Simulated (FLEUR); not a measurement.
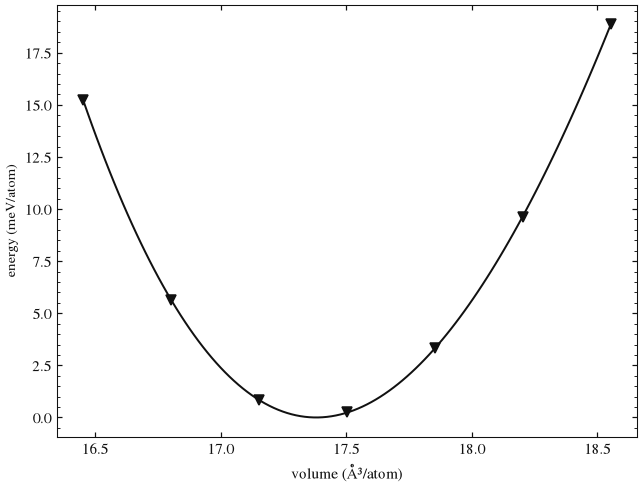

Energy against volume for Ag₂O, space group Pn-3m (No. 224).

A third-order Birch–Murnaghan fit gives V0 = 17.38 Å³/atom, B0 = 87.7 GPa and B′ = 5.3. The energy is 15.23 meV/atom at volume 16.45 Å³/atom and 18.87 meV/atom at 18.55 Å³/atom; the lowest computed point is at volume 17.50 Å³/atom (0.25 meV/atom), and no other minimum shows.

Method: all-electron LAPW DFT, no spin polarisation; energies at scaled volumes of the given cell, shape and fractions fixed, counted from the fit's minimum, third-order Birch-Murnaghan fit (FLEUR MaX-R8.1 (later development tree)). Level: PBEsol.

- k mesh: 6×6×6
- occupations: Fermi–Dirac
- smearing width: 0.05 eV
- potentials: all electron
- program settings: basis FLAPW, kmax 5.26 1/bohr

Starting cell:
```cif
data_structure
_symmetry_space_group_name_H-M 'P 1'
_symmetry_Int_Tables_number 1
_cell_length_a 4.7180
_cell_length_b 4.7180
_cell_length_c 4.7180
_cell_angle_alpha 90.000
_cell_angle_beta 90.000
_cell_angle_gamma 90.000
_cell_volume 105.02
loop_
_atom_site_label
_atom_site_type_symbol
_atom_site_fract_x
_atom_site_fract_y
_atom_site_fract_z
_atom_site_occupancy
Ag1 Ag 0.75000 0.25000 0.75000 1
Ag2 Ag 0.75000 0.75000 0.25000 1
Ag3 Ag 0.25000 0.75000 0.75000 1
Ag4 Ag 0.25000 0.25000 0.25000 1
O1 O 0.50000 0.50000 0.50000 1
O2 O 0.00000 0.00000 0.00000 1
```
